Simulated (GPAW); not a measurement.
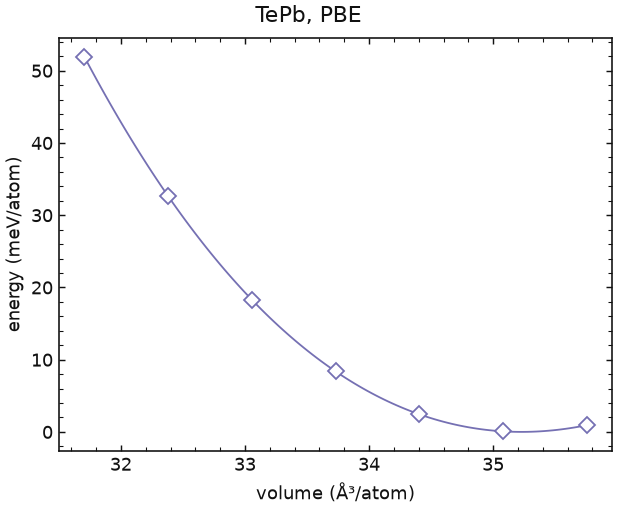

The picture above shows the energy against volume for TePb, space group Fm-3m (No. 225).

Starting cell:
```
CELL_PARAMETERS angstrom
0.00000 3.23100 3.23100
3.23100 0.00000 3.23100
3.23100 3.23100 0.00000
ATOMIC_POSITIONS crystal
Pb 0.00000 0.00000 0.00000
Te 0.50000 0.50000 0.50000
```

Calculation (GPAW 26.7.0): PAW DFT in plane waves, on a grid or in atomic orbitals, no spin polarisation; energies at scaled volumes of the given cell, shape and fractions fixed, counted from the fit's minimum, third-order Birch-Murnaghan fit. Level: PBE.

k mesh 6×6×6; occupations Fermi–Dirac; smearing width 0.05 eV; potentials GPAW PAW data sets (gpaw data 1.2.1); wave cutoff 600 eV; program settings basis pw.

This calculation gives: equilibrium volume 35.23 Å³/atom and bulk modulus 38.9 GPa.

Now the level changes from PBE to r2SCAN. The second calculation uses k mesh 7×7×7. What happens?

The equilibrium volume falls from 35.23 to 34.72 Å³/atom (−1.4 %) and the bulk modulus rises from 38.9 to 42.4 GPa (+9.0 %).

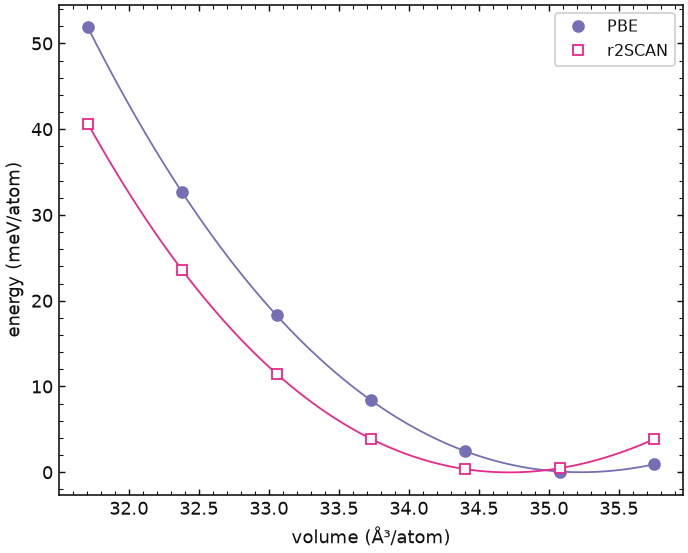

The two results together.

For PBE, limits of the calculation: spin-orbit coupling left out, heavy elements.

For r2SCAN, limits of the calculation: the fit and the printed pressures may not fully agree, or the minimum may lie near the end of the range; spin-orbit coupling left out, heavy elements.

V0 and the bulk modulus come from third-order Birch–Murnaghan fits.

Wall times with 2 atoms in the input: PBE equation of state, 84 s on one thread of AMD EPYC 7B13 (Zen 3); r2SCAN equation of state, 9.3 min on one thread of Arm Neoverse V2. Each time covers all that its run computed. The hosts were shared with other jobs.
